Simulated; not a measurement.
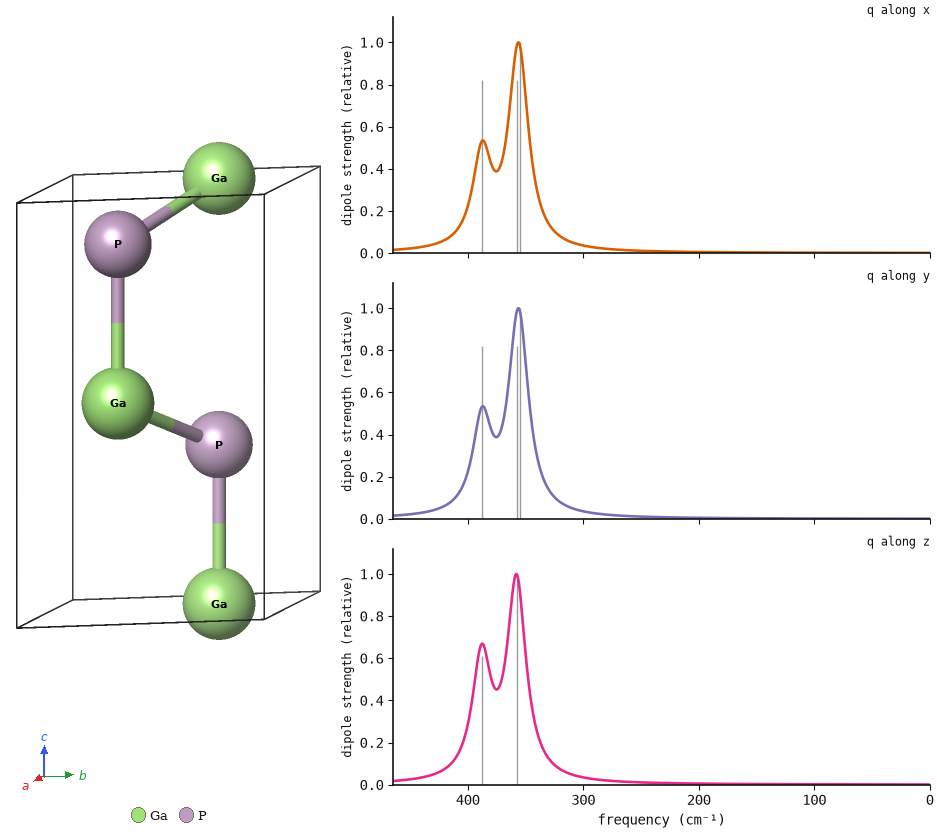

Figure. Polar optical modes, transverse and longitudinal, for each direction of approach to the zone centre for GaP, space group P6_3mc (No. 186). Lines are broadened by Lorentzians of 20 cm⁻¹ full width; each panel is scaled to its strongest line. The conventional cell is drawn beside the plot.

Along x the polar lines lie at 354.7, 357.8, 387.6 cm⁻¹; along y the polar lines lie at 354.7, 357.8, 387.6 cm⁻¹; along z the polar lines lie at 357.8, 388.0 cm⁻¹ (lines above 2 % of the strongest).

Calculation: optical phonons of an insulator on the approach to the zone centre along x, y and z with the field of polar modes, imaginary frequencies are negative; plane waves with PAW datasets. Level: PBEsol, no spin polarisation.

wave cutoff 420 eV; k mesh 12×12×4; occupations fixed; pressure 0 GPa.

Starting cell:
```
Ga P
1.0
     3.83278    0.00000    0.00000
    -1.91639    3.31928    0.00000
     0.00000    0.00000    6.31850
Ga P
2 2
Direct
  0.66667 0.33333 0.50006
  0.33333 0.66667 0.00006
  0.66667 0.33333 0.87394
  0.33333 0.66667 0.37394
```

Note: response not fully shown to be converged on the k mesh.

Input of the run:
```
crystal:
  lattice:
    - [3.8327800562, 0.0, 0.0]
    - [-1.9163900281, 3.3192848958, 0.0]
    - [0.0, 0.0, 6.3185017491]
  atoms:
    - { symbol: Ga, position: [0.6666666667, 0.3333333333, 0.5000621915] }
    - { symbol: Ga, position: [0.3333333333, 0.6666666667, 6.21915e-05] }
    - { symbol: P, position: [0.6666666667, 0.3333333333, 0.8739378085] }
    - { symbol: P, position: [0.3333333333, 0.6666666667, 0.3739378085] }
basis:
  ecutwfc: 420
kpoints:
  mp_grid: { grid: [12, 12, 4] }
hamiltonian:
  xc: pbesol
scf:
  occupations: { method: fixed }
output:
  eigenvalues: true
phonons:
  method: dfpt
  dielectric: true
  rigid_motions: translations
  raman: true
  eigenvectors: true
```

Command:
```bash
dft run input.yaml --threads 1 --pin off --max-ram 4096MiB --backend cpu --events-out ev --progress --plain --runs-dir out
```

Run time: the PBEsol phonon run behind this took 11 min (wall time) on one thread of AMD EPYC 9R45 (Zen 5), with a peak memory of 2.2 GiB. The host was shared, and the program was a development build.
